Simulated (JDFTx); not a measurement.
**A series of single points on Pt**

System: Pt (Fm-3m, 1 atom in the cell).
Method: Kohn-Sham DFT of a periodic cell, r2SCAN, SG15-PBE-1.2, no spin polarisation (JDFTx 1.7.0 (patched build)).

The 7 runs differ only in the geometry, by an even scaling of the cell at fixed fractional positions. The structure derives from an entry of the Crystallography Open Database.

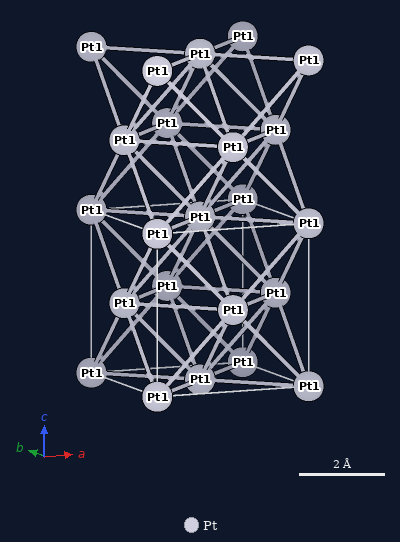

Figure 1. The structure of run 4 (ball-and-stick view of the cell 4 times as large as that of the calculation, set on its symmetry axes, repeated 1 × 1 × 2, seen slightly off an axis; atoms are numbered from 1 in the order of the input). An atom can appear more than once, as a periodic image.

### Input of run 4
```
lattice \
    0.0000000000     1.9609000000     1.9609000000 \
    1.9609000000     0.0000000000     1.9609000000 \
    1.9609000000     1.9609000000     0.0000000000
latt-scale 1.889726124626 1.889726124626 1.889726124626
coords-type Lattice
ion Pt     0.0000000000     0.0000000000     0.0000000000 1

ion-species pseudo/Pt.upf
elec-cutoff 40
elec-ex-corr mgga-x-r2scan mgga-c-r2scan
kpoint-folding 12 12 12
elec-smearing Fermi 0.0018374661
elec-n-bands 15
electronic-SCF nIterations 100 energyDiffThreshold 1e-09
electronic-minimize nIterations 30 energyDiffThreshold 1e-7
forces-output-coords Cartesian

dump-name run.$VAR
dump End Ecomponents EigStats BandEigs Kpoints Forces Stress ElecDensity KEdensity
```

Command:
```bash
jdftx -c 1 -i Pt.in -o Pt.out
```

Lattice vectors (Å) and fractional positions of run 4:
```
   0.000000    1.960900    1.960900
   1.960900    0.000000    1.960900
   1.960900    1.960900    0.000000
Pt  0.000000  0.000000  0.000000
```

Run 6 differs from it as follows:
```diff
-    0.0000000000     1.9609000000     1.9609000000 \
-    1.9609000000     0.0000000000     1.9609000000 \
-    1.9609000000     1.9609000000     0.0000000000
+    0.0000000000     1.9867042750     1.9867042750 \
+    1.9867042750     0.0000000000     1.9867042750 \
+    1.9867042750     1.9867042750     0.0000000000
```

### Results, with one run withheld

| run | volume per atom (Å³) | free energy per atom, from the lowest run given (meV) | pressure (GPa) |
| --- | --- | --- | --- |
| 1 | 14.175 | 84.88 | 25.95 |
| 2 | 14.477 | 43.77 | 17.85 |
| 3 | 14.778 | 17.00 | 10.66 |
| 4 | 15.080 | 2.90 | 4.37 |
| 5 | 15.381 | 0.00 | −1.22 |
| 6 | 15.683 | ? | ? |
| 7 | 15.985 | 22.67 | −10.48 |

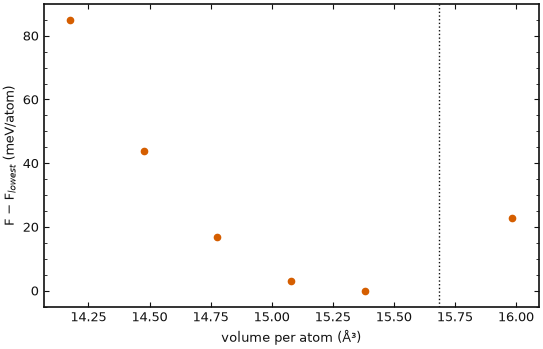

Figure 2. Free energy per atom of the runs given; the dotted line marks run 6.

Fit the runs given and predict run 6.

A cubic polynomial in V^(−2/3) (the Birch–Murnaghan form), fitted to the 6 runs given, misses them by at most 0.03 meV per atom. With x = V^(−2/3) − 0.16471 Å⁻², it reads F = 7.1113 + 5802.7 x + 1.1535e+06 x² + 4.4739e+06 x³ (meV per atom). At run 6 it gives 6.95 meV per atom, and the run itself gives 6.98. The slope of the fit gives a pressure −dF/dV of −6.11 GPa there, and the run prints −6.14 GPa. The fit has its minimum at 15.314 Å³ per atom, where V d²F/dV² gives 274 GPa: the bulk modulus at this level, since symmetry fixes the shape and the positions.

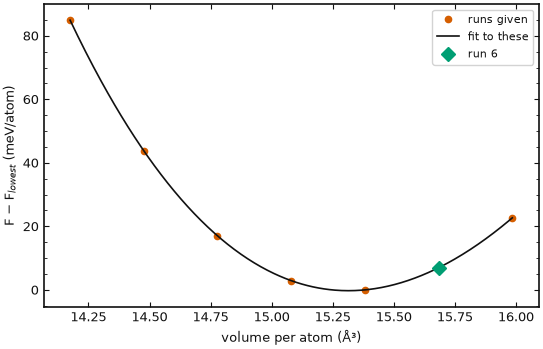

Figure 3. The fit and the withheld run.

### Some lines of the output (run 6)
```
[...]
unit cell volume = 105.834
     Etot =     -121.3025447238987766
        F =     -121.3031062212679387
	HOMO-LUMO gap: +0.000316
	Optical gap  : +0.007793 at state 39 ( [ +0.000000 +0.416667 +0.416667 ] spin 0 )
```

Notes: Points of doubt noted for this run: metagga forces on grid. Spin–orbit coupling is left out, which matters for Pt.

Timing: 7 timed runs behind this (r2SCAN equation of state) needed 79 to 96 s of wall time each (median 86 s), on one thread of Intel Xeon 6975P-C (Granite Rapids). The hosts were shared, so the times are rough.
